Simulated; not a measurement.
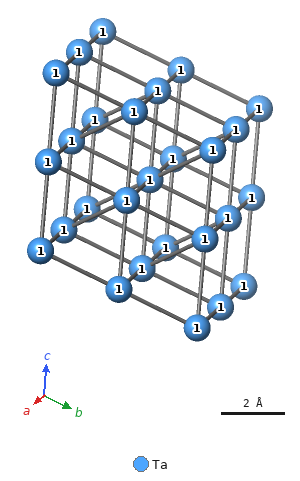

Energy scan for crystalline Ta (Im-3m), in which the cell is strained along x and oppositely along y, with the atoms kept at their fractional coordinates. x, y and z are the Cartesian axes of the input. The picture shows the reference cell. Style: ball-and-stick. Shown: the cell of the calculation, repeated 2 × 2 × 2 with one cell outlined, slightly off an axis.

Level of theory: DFT LDA, scalar-relativistic, plane waves, PAW. Settings: plane-wave cutoff 420 eV; k-point mesh 20 × 20 × 20; occupations gaussian; smearing width 0.2 eV; no spin polarisation. Energies (free energies at the smearing named) are counted from the cell as listed in its source, which wasn't relaxed.

Input
```yaml
crystal:
  lattice:
    - [-1.65128, 1.65128, 1.65128]
    - [1.65128, -1.65128, 1.65128]
    - [1.65128, 1.65128, -1.65128]
  atoms:
    - { symbol: Ta, position: [0.0, 0.0, 0.0] }
basis:
  ecutwfc: 420
kpoints:
  mp_grid: { grid: [20, 20, 20] }
hamiltonian:
  xc: lda
scf:
  occupations: { method: gaussian, width: 0.2 }
output:
  forces: true
  stress: true
  eigenvalues: true
```

Launched with:
```bash
dft run input.yaml --threads 1 --pin off --max-ram 1536MiB --backend cpu --events-out ev --progress --plain --runs-dir out
```

**Give the energy at each point (the strain: −0.040, −0.030, −0.020, −0.010, 0.000, 0.010, 0.020, 0.025, 0.030, 0.035, 0.040).**

| strain | energy change (meV/atom) |
| --- | --- |
| −0.040 | 17.7 |
| −0.030 | 10.3 |
| −0.020 | 4.7 |
| −0.010 | 1.2 |
| 0.000 | 0.0 |
| 0.010 | 1.2 |
| 0.020 | 4.7 |
| 0.025 | 7.3 |
| 0.030 | 10.3 |
| 0.035 | 13.8 |
| 0.040 | 17.7 |

Points that are alike by symmetry were computed once.

The lowest computed point lies at the strain 0.00 (0.0 meV/atom). At the ends of the scan the energy is 17.7 meV/atom (−0.04) and 17.7 meV/atom (0.04). The unrelaxed reference is under a pressure of −8.9 GPa. The distortion takes the space group from Im-3m to Immm. At the strain −0.04 the cell of the drawing goes a 2.860 → 2.862 Å, b 2.860 → 2.862 Å, c 2.860 → 2.862 Å, α 109.5° → 112.7°, β 109.5° → 106.2°.

Run times: 7 of the runs behind this (LDA single point) took 4.3 to 19 s of wall time each (median 19 s), on one thread of Arm Neoverse N1. The hosts were shared with other jobs. The program was a development build.
